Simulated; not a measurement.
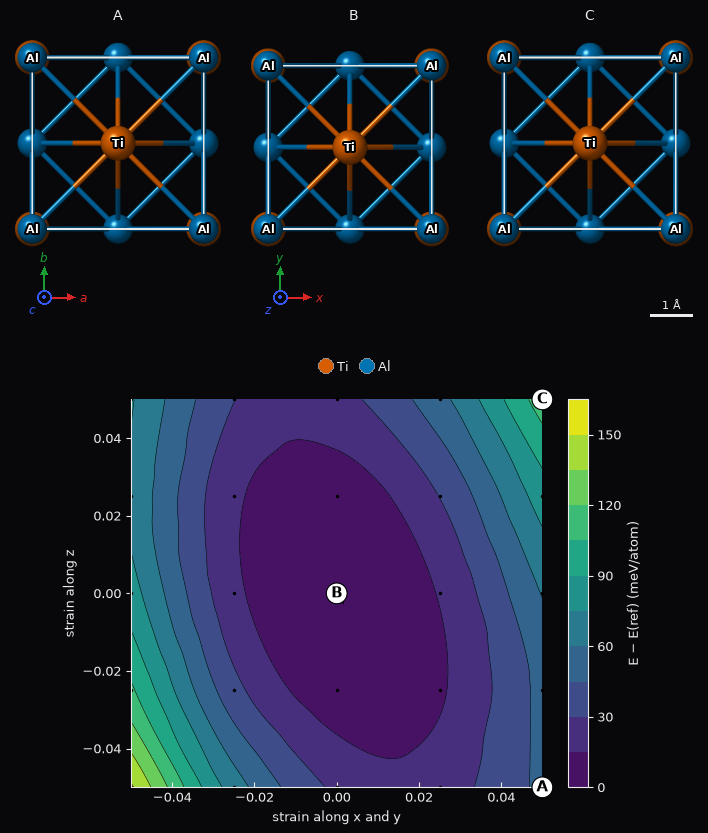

A scan of crystalline Ti3Al5 (P4/mmm): the cell is strained equally along x and y and separately along z, with the atoms kept at their fractional coordinates. x, y and z are the Cartesian axes of the input. The map is interpolated between the computed points (dots). The lettered frames are marked on it. The picture is a ball-and-stick view of the cell of the calculation, seen along the c axis.

Method: DFT r2SCAN, scalar-relativistic, plane waves, PAW. (plane-wave cutoff 500 eV; k-point mesh 10 × 10 × 6; occupations gaussian; smearing width 0.15 eV; no spin polarisation). Energies (free energies at the smearing named) are counted from the relaxed crystal.

### What does the map show?

In pairs of (strain along x and y; strain along z): the lowest computed point lies at (0.000, 0.000) (0.0 meV/atom), the highest at (−0.050, −0.050) (152.3 meV/atom). The valley is tilted: raising the in-plane strain is made harder by raising the strain along z. Over the ranges scanned the energy rises more along the first axis, the in-plane strain. The pressure runs from −12.9 GPa at (0.050, 0.050) to 24.5 GPa at (−0.050, −0.050). The frames lie at A (0.050, −0.050): 48.3 meV/atom, B (0.000, 0.000): 0.0 meV/atom, C (0.050, 0.050): 113.1 meV/atom.

The computed points:

Rows: strain along x and y; columns: strain along z; values in meV/atom.

```
        −0.050  −0.025  0.000  0.025  0.050
−0.050   152.3   107.8   81.6   71.9   76.4
−0.025    67.9    35.4   19.3   18.2   30.4
 0.000    27.2     6.6    0.0    6.8   25.6
 0.025    22.8    13.3   16.1   30.3   55.3
 0.050    48.3    49.3   60.9   82.4  113.1
```

Time and hardware: 25 of the runs behind this (r2SCAN single point; inputs of 8 atoms) needed 9.7 to 30 s of wall time each (median 11 s), on 2 threads of AMD EPYC 7R43 (Zen 3) or Intel Xeon 6975P-C (Granite Rapids). Launch command: `dft run input.yaml --threads 2 --pin off --max-ram 5120MiB --backend cpu --events-out ev --progress --plain --runs-dir out`. The hosts were shared with other jobs. The program was a development build.
